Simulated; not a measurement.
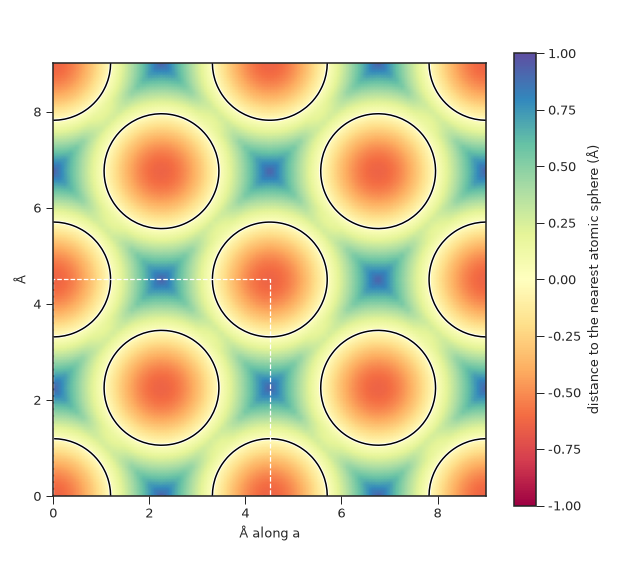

Map of the distance to the nearest atomic sphere in OsO2 (P4_2/mnm, No. 136), computed on the section z = 0.250 (parallel to a and b; the dashed line is one cell). The black line marks the spheres' surfaces; positive values are empty space; unlabelled circles belong to atoms above or below the section.

Atoms are hard spheres with covalent radii (Cordero): Os 1.44 Å, O 0.66 Å.

Source of the atomic positions: coordinates from a relaxation with DFT PBE, scalar-relativistic, plane waves, PAW.

```xyz
6
Lattice="4.5089 0.0000 0.0000 0.0000 4.5089 0.0000 0.0000 0.0000 3.2055" Properties=species:S:1:pos:R:3 pbc="T T T"
Os    0.0000    0.0000    0.0000
Os    2.2545    2.2545    1.6027
O     1.3896    1.3896    0.0000
O     0.8649    3.6440    1.6027
O     3.1193    3.1193    0.0000
O     3.6440    0.8649    1.6027
```

### Where is the largest hole in this section, and how large is it?

At 0.000, 0.500, 0.250 (fractional), where the distance reaches 0.95 Å; it is enclosed by 4 Os (then 4 O) in a distorted tetrahedral arrangement. It is the largest hole of the crystal.

### How much of the crystal lies outside the spheres?

About 55 % of the cell's volume, and 56 % of this section's area.

### What can pass through?

The largest sphere that fits anywhere has a diameter of 1.91 Å; the largest that can travel through the crystal, about 1.6 Å.

Run time: the PBE cell relaxation behind this (6 atoms in its input) took 21 s of wall time on 4 threads of Arm Neoverse V2, with a peak memory of 0.5 GiB. Command: `dft run input.yaml --threads 4 --pin off --max-ram 9216MiB --backend cpu --events-out ev --progress --plain --runs-dir out`. The host was shared with other jobs. The program was a development build.
